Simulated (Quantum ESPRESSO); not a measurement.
**Band-structure run of MoSe₂ (part 2 of 2)**

MoSe₂ (6 atoms in the cell); Kohn-Sham DFT of a periodic cell, WC, PseudoDojo 0.4.1 SR PBE standard, no spin polarisation (Quantum ESPRESSO 7.5); cutoff 1170.09 eV, 9×9×2 k-mesh, fermi-dirac of 0.05 eV. The structure derives from an entry of the Crystallography Open Database.

Geometry of the input (Å; fractional positions):
```
3.2880  0.0000  0.0000
-1.6440  2.8475  0.0000
0.0000  0.0000  12.9000
Mo 0.6667  0.3333  0.7500
Mo 0.3333  0.6667  0.2500
Se 0.6667  0.3333  0.3750
Se 0.3333  0.6667  0.8750
Se 0.6667  0.3333  0.1250
Se 0.3333  0.6667  0.6250
```

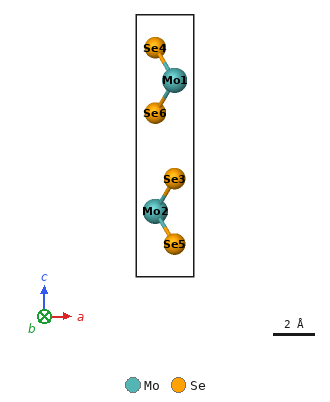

**Figure 1.** The input geometry (ball-and-stick view of the cell of the calculation, along the b axis; atoms are numbered from 1 in the order of the input). An atom can appear more than once, as a periodic image.

What the program printed, continued
```
   -48.2637 -48.2637 -34.8264 -34.8264 -34.8262 -34.8261 -34.8247 -34.8247
   -34.8243 -34.8242 -34.7761 -34.7759 -34.7758 -34.7756 -34.7754 -34.7752
   -34.7745 -34.7743 -34.7548 -34.7546 -34.7513 -34.7511 -22.4451 -22.4450
   -22.4046 -22.4046 -22.3130 -22.3129  -1.5243  -1.3107  -0.7081  -0.4088
     6.9553   7.8660   8.6905   8.7288   8.8504   9.4186  10.2257  10.2874
    10.6257  10.6760  10.9609  11.6889  11.7990  11.8460  14.1840  14.7885
    14.8050  15.0053  15.0312  15.4437  16.0409  16.2780  19.8502  20.4257
    21.2736  21.4907  21.5233  21.6533

          k = 0.0000 0.2566-0.1274 ( 10974 PWs)   bands (ev):

   -48.2637 -48.2637 -34.8264 -34.8264 -34.8262 -34.8262 -34.8247 -34.8247
   -34.8242 -34.8242 -34.7760 -34.7760 -34.7757 -34.7757 -34.7753 -34.7753
   -34.7744 -34.7744 -34.7547 -34.7547 -34.7512 -34.7512 -22.4451 -22.4451
   -22.4046 -22.4046 -22.3129 -22.3129  -1.4348  -1.4348  -0.5419  -0.5419
     7.3070   7.3070   8.7179   8.7179   9.2626   9.2626  10.2544  10.2544
    10.6530  10.6530  11.2220  11.2220  11.8600  11.8600  14.4829  14.4829
    14.9074  14.9074  15.2584  15.2584  16.1703  16.1703  20.1243  20.1243
    21.1843  21.1843  22.0053  22.0053

          k = 0.0000 0.3849 0.0000 ( 10998 PWs)   bands (ev):

   -48.2554 -48.2554 -34.8266 -34.8266 -34.8258 -34.8257 -34.8231 -34.8231
   -34.8227 -34.8227 -34.7764 -34.7762 -34.7762 -34.7760 -34.7758 -34.7756
   -34.7747 -34.7744 -34.7540 -34.7539 -34.7504 -34.7503 -22.4993 -22.4993
   -22.4230 -22.4230 -22.3345 -22.3345  -0.8834  -0.7073  -0.3650  -0.1506
     7.0183   7.3936   8.0199   8.1540   8.3689   8.7854   9.7138   9.7857
    10.5787  11.1615  11.1685  11.2643  11.2726  11.4876  14.2018  14.4178
    14.5798  14.9420  15.2233  16.2509  16.3589  16.7256  19.1807  19.7775
    20.1180  20.2106  20.2909  21.5209

          k = 0.0000 0.3849-0.1274 ( 11002 PWs)   bands (ev):

   -48.2554 -48.2554 -34.8266 -34.8266 -34.8257 -34.8257 -34.8231 -34.8231
   -34.8227 -34.8227 -34.7763 -34.7763 -34.7761 -34.7761 -34.7757 -34.7757
   -34.7746 -34.7746 -34.7540 -34.7540 -34.7504 -34.7504 -22.4993 -22.4993
   -22.4230 -22.4230 -22.3345 -22.3345  -0.8120  -0.8120  -0.2413  -0.2413
     7.1880   7.1880   8.0404   8.0404   8.6485   8.6485   9.7485   9.7485
    10.7935  10.7935  11.2184  11.2184  11.4359  11.4359  14.4919  14.4919
    14.5038  14.5038  15.7837  15.7837  16.5471  16.5471  19.3140  19.3140
    20.5211  20.5211  20.9164  20.9164

          k = 0.0000 0.5132 0.0000 ( 10996 PWs)   bands (ev):

   -48.2499 -48.2499 -34.8268 -34.8268 -34.8255 -34.8255 -34.8221 -34.8221
   -34.8218 -34.8217 -34.7767 -34.7766 -34.7766 -34.7763 -34.7758 -34.7756
   -34.7748 -34.7745 -34.7535 -34.7534 -34.7499 -34.7498 -22.5603 -22.5603
   -22.4086 -22.4086 -22.3485 -22.3485  -0.3669  -0.2569  -0.0897   0.0237
     6.5023   6.7745   7.4990   7.6811   8.1140   8.7484   9.4273   9.5040
    10.4721  10.7821  11.4978  11.4980  11.6841  11.6924  14.3124  14.3762
    14.5834  14.9355  15.6020  16.4871  16.7616  16.9343  17.8671  18.4214
    19.4768  20.1517  20.1977  21.0271

          k = 0.0000 0.5132-0.1274 ( 10996 PWs)   bands (ev):

   -48.2499 -48.2499 -34.8268 -34.8268 -34.8255 -34.8255 -34.8221 -34.8221
   -34.8217 -34.8217 -34.7767 -34.7767 -34.7765 -34.7765 -34.7757 -34.7757
   -34.7747 -34.7747 -34.7535 -34.7535 -34.7498 -34.7498 -22.5603 -22.5603
   -22.4086 -22.4086 -22.3485 -22.3485  -0.3227  -0.3227  -0.0222  -0.0222
     6.6304   6.6304   7.5387   7.5387   8.4942   8.4942   9.4644   9.4644
    10.5949  10.5949  11.5912  11.5912  11.6178  11.6178  14.3412  14.3412
    14.7545  14.7545  16.0736  16.0736  16.7085  16.7085  18.2750  18.2750
    19.8139  19.8139  20.6068  20.6068

          k = 0.1111 0.1925 0.0000 ( 10953 PWs)   bands (ev):

   -48.2659 -48.2659 -34.8262 -34.8262 -34.8262 -34.8262 -34.8252 -34.8252
   -34.8247 -34.8247 -34.7761 -34.7759 -34.7757 -34.7756 -34.7751 -34.7750
   -34.7745 -34.7743 -34.7550 -34.7548 -34.7515 -34.7513 -22.4509 -22.4509
   -22.3763 -22.3763 -22.3102 -22.3102  -1.6760  -1.4570  -0.7897  -0.4729
     6.8295   7.8140   8.9665   8.9897   9.0120   9.8469  10.0864  10.2202
    10.4474  10.4717  11.3624  11.7921  12.0850  12.1374  14.2837  14.5945
    14.9149  15.0063  15.0179  15.1814  16.0085  16.2442  19.9798  20.4925
    21.3882  22.0106  22.0799  22.2771

          k = 0.1111 0.1925-0.1274 ( 10972 PWs)   bands (ev):

   -48.2659 -48.2659 -34.8262 -34.8262 -34.8262 -34.8262 -34.8252 -34.8252
   -34.8247 -34.8247 -34.7760 -34.7760 -34.7757 -34.7757 -34.7750 -34.7750
   -34.7744 -34.7744 -34.7549 -34.7549 -34.7514 -34.7514 -22.4509 -22.4509
   -22.3763 -22.3763 -22.3102 -22.3102  -1.5836  -1.5836  -0.6151  -0.6151
     7.2110   7.2110   8.9860   8.9860   9.5846   9.5846  10.1339  10.1339
    10.4621  10.4621  11.5151  11.5151  12.1030  12.1030  14.4733  14.4733
    14.9683  14.9683  15.0934  15.0934  16.1268  16.1268  20.2698  20.2698
    21.5853  21.5853  22.1562  22.1562

          k = 0.1111 0.3208 0.0000 ( 10962 PWs)   bands (ev):

   -48.2581 -48.2581 -34.8263 -34.8263 -34.8257 -34.8257 -34.8238 -34.8238
   -34.8235 -34.8235 -34.7766 -34.7763 -34.7758 -34.7757 -34.7756 -34.7754
   -34.7747 -34.7745 -34.7543 -34.7541 -34.7507 -34.7506 -22.4589 -22.4589
   -22.4302 -22.4302 -22.3374 -22.3374  -1.1106  -0.9172  -0.4843  -0.2355
     7.1809   7.7624   8.3842   8.4247   8.7333   8.7977   9.3532   9.6969
    10.6226  10.6614  11.2149  11.5586  11.5789  11.6220  13.8695  14.5607
    14.6137  14.7137  15.0530  15.4704  16.3113  16.8604  20.2970  20.4535
    21.0475  21.0893  21.4485  21.8688

          k = 0.1111 0.3208-0.1274 ( 10976 PWs)   bands (ev):

   -48.2581 -48.2581 -34.8263 -34.8263 -34.8257 -34.8257 -34.8238 -34.8238
   -34.8235 -34.8235 -34.7764 -34.7764 -34.7758 -34.7758 -34.7755 -34.7755
   -34.7746 -34.7746 -34.7542 -34.7542 -34.7506 -34.7506 -22.4589 -22.4589
   -22.4302 -22.4302 -22.3374 -22.3374  -1.0312  -1.0312  -0.3429  -0.3429
     7.4324   7.4324   8.3579   8.3579   8.8470   8.8470   9.5571   9.5571
    10.6397  10.6397  11.3160  11.3160  11.6190  11.6190  14.1884  14.1884
    14.6815  14.6815  15.2945  15.2945  16.5704  16.5704  20.3434  20.3434
    21.1945  21.1945  21.7481  21.7482

          k = 0.1111 0.4491 0.0000 ( 10988 PWs)   bands (ev):

   -48.2512 -48.2512 -34.8264 -34.8263 -34.8253 -34.8253 -34.8226 -34.8226
   -34.8224 -34.8223 -34.7769 -34.7766 -34.7765 -34.7763 -34.7754 -34.7753
   -34.7749 -34.7746 -34.7537 -34.7536 -34.7500 -34.7499 -22.5303 -22.5303
   -22.4120 -22.4120 -22.3615 -22.3615  -0.5107  -0.3733  -0.1616  -0.0082
     6.8663   7.1358   7.7177   7.8421   8.2476   8.8418   9.1892   9.4789
    10.5143  10.6868  10.7307  11.0155  11.7519  11.8234  14.1025  14.5172
    14.6416  14.9262  15.2578  16.0881  16.2574  17.0980  18.6812  19.3465
    20.5379  20.6212  20.7499  21.9120

          k = 0.1111 0.4491-0.1274 ( 10980 PWs)   bands (ev):

   -48.2512 -48.2512 -34.8263 -34.8263 -34.8253 -34.8253 -34.8226 -34.8226
   -34.8224 -34.8224 -34.7768 -34.7768 -34.7764 -34.7764 -34.7754 -34.7754
   -34.7748 -34.7748 -34.7536 -34.7536 -34.7500 -34.7500 -22.5303 -22.5303
   -22.4120 -22.4120 -22.3615 -22.3615  -0.4561  -0.4561  -0.0708  -0.0708
     6.9937   6.9937   7.7446   7.7446   8.5403   8.5403   9.4019   9.4019
    10.5648  10.5648  10.8703  10.8703  11.7943  11.7943  14.3428  14.3428
    14.6699  14.6699  15.7547  15.7547  16.6050  16.6050  19.1559  19.1559
    20.4840  20.4840  21.3275  21.3275

          k = 0.1111 0.5774 0.0000 ( 10966 PWs)   bands (ev):

   -48.2485 -48.2485 -34.8264 -34.8264 -34.8251 -34.8251 -34.8221 -34.8221
   -34.8219 -34.8219 -34.7771 -34.7768 -34.7767 -34.7766 -34.7754 -34.7753
   -34.7750 -34.7747 -34.7534 -34.7533 -34.7498 -34.7497 -22.5582 -22.5582
   -22.4047 -22.4047 -22.3711 -22.3711  -0.2246  -0.1415  -0.0043   0.0766
     6.5885   6.8455   7.4125   7.4621   8.1818   8.7651   9.2479   9.3960
    10.4654  10.5692  10.8045  10.8191  11.9142  12.0876  14.2998  14.4116
    14.7456  15.0305  15.7570  15.8419  16.5237  17.0145  18.0719  18.3165
    20.5716  20.6810  21.0515  21.1431

          k = 0.1111 0.5774-0.1274 ( 10980 PWs)   bands (ev):

   -48.2485 -48.2485 -34.8264 -34.8264 -34.8251 -34.8251 -34.8221 -34.8221
   -34.8219 -34.8219 -34.7769 -34.7769 -34.7766 -34.7766 -34.7753 -34.7753
   -34.7748 -34.7748 -34.7534 -34.7534 -34.7497 -34.7497 -22.5582 -22.5582
   -22.4047 -22.4047 -22.3711 -22.3711  -0.1906  -0.1906   0.0436   0.0436
     6.7104   6.7104   7.4168   7.4168   8.4617   8.4617   9.3804   9.3804
    10.5516  10.5516  10.7389  10.7389  12.0105  12.0105  14.3505  14.3505
    14.8832  14.8832  16.0121  16.0121  16.4267  16.4267  18.4484  18.4484
    20.5642  20.5642  20.8417  20.8417

          k = 0.2222 0.3849 0.0000 ( 10983 PWs)   bands (ev):

   -48.2517 -48.2517 -34.8259 -34.8258 -34.8250 -34.8249 -34.8230 -34.8230
   -34.8229 -34.8229 -34.7771 -34.7768 -34.7762 -34.7762 -34.7752 -34.7751
   -34.7750 -34.7748 -34.7537 -34.7536 -34.7501 -34.7500 -22.5050 -22.5050
   -22.4133 -22.4133 -22.3804 -22.3804  -0.5706  -0.4227  -0.1885  -0.0182
     7.1575   7.4260   7.8567   8.0052   8.5966   8.7981   8.8541   9.4474
     9.8592   9.9574  11.0270  11.2056  11.7297  11.7945  13.9125  14.6604
    14.7025  14.7746  14.8915  15.6030  16.3423  17.2503  19.6395  20.0038
    20.3795  21.5922  21.6817  22.1132

          k = 0.2222 0.3849-0.1274 ( 10982 PWs)   bands (ev):

   -48.2517 -48.2517 -34.8259 -34.8259 -34.8249 -34.8249 -34.8230 -34.8230
   -34.8229 -34.8229 -34.7770 -34.7770 -34.7762 -34.7762 -34.7752 -34.7752
   -34.7749 -34.7749 -34.7537 -34.7537 -34.7500 -34.7500 -22.5050 -22.5050
   -22.4133 -22.4133 -22.3804 -22.3804  -0.5119  -0.5119  -0.0882  -0.0882
     7.2887   7.2887   7.9276   7.9276   8.5638   8.5638   9.3358   9.3358
     9.8860   9.8860  11.0718  11.0718  11.7657  11.7657  14.2390  14.2390
    14.6806  14.6806  15.3471  15.3471  16.7666  16.7666  19.9672  19.9672
    21.0490  21.0490  21.4545  21.4545

          k = 0.2222 0.5132 0.0000 ( 10978 PWs)   bands (ev):

   -48.2476 -48.2476 -34.8254 -34.8254 -34.8244 -34.8243 -34.8227 -34.8227
   -34.8226 -34.8226 -34.7775 -34.7772 -34.7764 -34.7764 -34.7753 -34.7750
   -34.7750 -34.7749 -34.7534 -34.7533 -34.7497 -34.7496 -22.5274 -22.5274
   -22.4159 -22.4159 -22.4023 -22.4023  -0.1511  -0.0755   0.0487   0.1270
     7.0958   7.2749   7.2894   7.3985   8.4471   8.8415   9.0027   9.2710
     9.4461   9.5957  10.4867  10.8473  12.0071  12.1699  14.0855  14.2553
    14.9137  15.0347  15.3484  15.8062  16.4523  17.2377  18.6079  19.1191
    19.8635  21.3313  21.3542  22.4876

          k = 0.2222 0.5132-0.1274 ( 10980 PWs)   bands (ev):

   -48.2476 -48.2476 -34.8254 -34.8254 -34.8243 -34.8243 -34.8227 -34.8227
   -34.8226 -34.8226 -34.7774 -34.7774 -34.7764 -34.7764 -34.7752 -34.7752
   -34.7749 -34.7749 -34.7533 -34.7533 -34.7497 -34.7497 -22.5274 -22.5274
   -22.4159 -22.4159 -22.4023 -22.4023  -0.1204  -0.1204   0.0949   0.0949
     7.1790   7.1790   7.3519   7.3519   8.5323   8.5323   9.2298   9.2298
     9.5883   9.5883  10.5996  10.5996  12.0890  12.0890  14.1792  14.1792
    15.0525  15.0525  15.4681  15.4681  16.7793  16.7793  19.0914  19.0914
    20.5770  20.5770  21.2145  21.2145

          k = 0.3333 0.5774 0.0000 ( 10941 PWs)   bands (ev):

   -48.2461 -48.2461 -34.8246 -34.8246 -34.8236 -34.8235 -34.8233 -34.8233
   -34.8230 -34.8230 -34.7778 -34.7774 -34.7763 -34.7763 -34.7756 -34.7753
   -34.7747 -34.7747 -34.7532 -34.7532 -34.7495 -34.7495 -22.5028 -22.5028
   -22.4610 -22.4610 -22.3984 -22.3984   0.0207   0.0207   0.1627   0.1627
     7.0414   7.2113   7.6853   7.6853   8.1327   8.3895   8.9349   8.9349
     9.2821   9.2821  10.4960  10.4960  12.2681  12.4459  13.8265  13.8265
    14.6739  15.6102  15.6102  15.7059  16.9886  16.9886  18.2486  19.5704
    19.5704  20.0544  22.4043  22.6047

          k = 0.3333 0.5774-0.1274 ( 11010 PWs)   bands (ev):

   -48.2461 -48.2461 -34.8246 -34.8246 -34.8236 -34.8236 -34.8233 -34.8233
   -34.8230 -34.8230 -34.7776 -34.7776 -34.7763 -34.7763 -34.7755 -34.7755
   -34.7747 -34.7747 -34.7532 -34.7532 -34.7495 -34.7495 -22.5028 -22.5028
   -22.4610 -22.4610 -22.3984 -22.3984   0.0207   0.0207   0.1627   0.1627
     7.1175   7.1175   7.7137   7.7137   8.2695   8.2695   8.7076   8.7076
     9.6117   9.6117  10.3532  10.3532  12.3464  12.3464  13.8283  13.8283
    15.1323  15.1323  15.6576  15.6576  16.8972  16.8972  19.1096  19.1096
    19.9526  19.9526  21.4513  21.4513

     the Fermi energy is    13.3259 ev

!    total energy              =   -1250.29617455 Ry
     estimated scf accuracy    <          1.2E-10 Ry
     smearing contrib. (-TS)   =      -0.00000058 Ry
     internal energy E=F+TS    =   -1250.29617396 Ry

     The total energy is F=E-TS. E is the sum of the following terms:
     one-electron contribution =    -648.22631593 Ry
     hartree contribution      =     355.22556730 Ry
     xc contribution           =    -234.18883137 Ry
     ewald contribution        =    -723.10659396 Ry

     convergence has been achieved in  10 iterations

     Forces acting on atoms (cartesian axes, Ry/au):

     atom    1 type  1   force =    -0.00000000    0.00000000    0.00000000
     atom    2 type  1   force =     0.00000000   -0.00000000   -0.00000000
     atom    3 type  2   force =     0.00000000    0.00000000    0.03381477
     atom    4 type  2   force =    -0.00000000   -0.00000000    0.03381477
     atom    5 type  2   force =     0.00000000   -0.00000000   -0.03381477
     atom    6 type  2   force =    -0.00000000   -0.00000000   -0.03381477

     Total force =     0.067630     Total SCF correction =     0.000076

     Computing stress (Cartesian axis) and pressure

          total   stress  (Ry/bohr**3)                   (kbar)     P=       38.81
   0.00014256   0.00000000   0.00000000           20.97        0.00        0.00
   0.00000000   0.00014256   0.00000000            0.00       20.97        0.00
   0.00000000   0.00000000   0.00050626            0.00        0.00       74.47

=------------------------------------------------------------------------------=
   JOB DONE.
=------------------------------------------------------------------------------=
```

File pp_density.out
```
This program is part of the open-source Quantum ESPRESSO suite
     for quantum simulation of materials; please cite
         "P. Giannozzi et al., J. Phys.:Condens. Matter 21 395502 (2009);
         "P. Giannozzi et al., J. Phys.:Condens. Matter 29 465901 (2017);
         "P. Giannozzi et al., J. Chem. Phys. 152 154105 (2020);
          URL
     in publications or presentations arising from this work. More details at

     ./tmp/pwscf.save/

     IMPORTANT: XC functional enforced from input :
     Exchange-correlation= WC
                           (   1   4  11   4   0   0   0)
     Any further DFT definition will be discarded
     Please, verify this is what you really want

     G-vector sticks info
     --------------------
     sticks:   dense  smooth     PW     G-vecs:    dense   smooth      PW
     Sum         925     925    253                87911    87911   13553

     Using Slab Decomposition

     Calling punch_plot, plot_num =   0
     Writing data to file  density.dat
     Reading data from file  density.dat

     Writing data to be plotted to file density.cube
     Plot Type: 3D                     Output format: Gaussian cube

=------------------------------------------------------------------------------=
   JOB DONE.
=------------------------------------------------------------------------------=
```

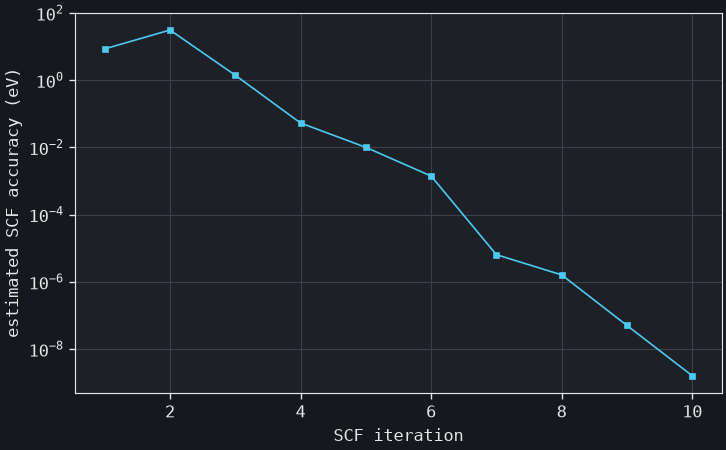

**Figure 2.** Convergence of the self-consistent field: estimated SCF accuracy against the iteration. The field takes 10 iterations in all.

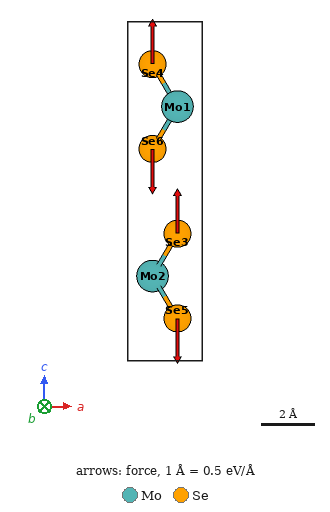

**Figure 3.** Forces on the atoms as red arrows (ball-and-stick view of the cell of the calculation, along the b axis; atoms are numbered from 1 in the order of the input). The largest act on all 4 Se atoms (0.87 eV/Å). The geometry is not a stationary point of this energy.

The WC band structure behind this (6 atoms in its input) took 8.8 min on one thread of AMD EPYC 7B13 (Zen 3). The host was shared, so the time is rough.
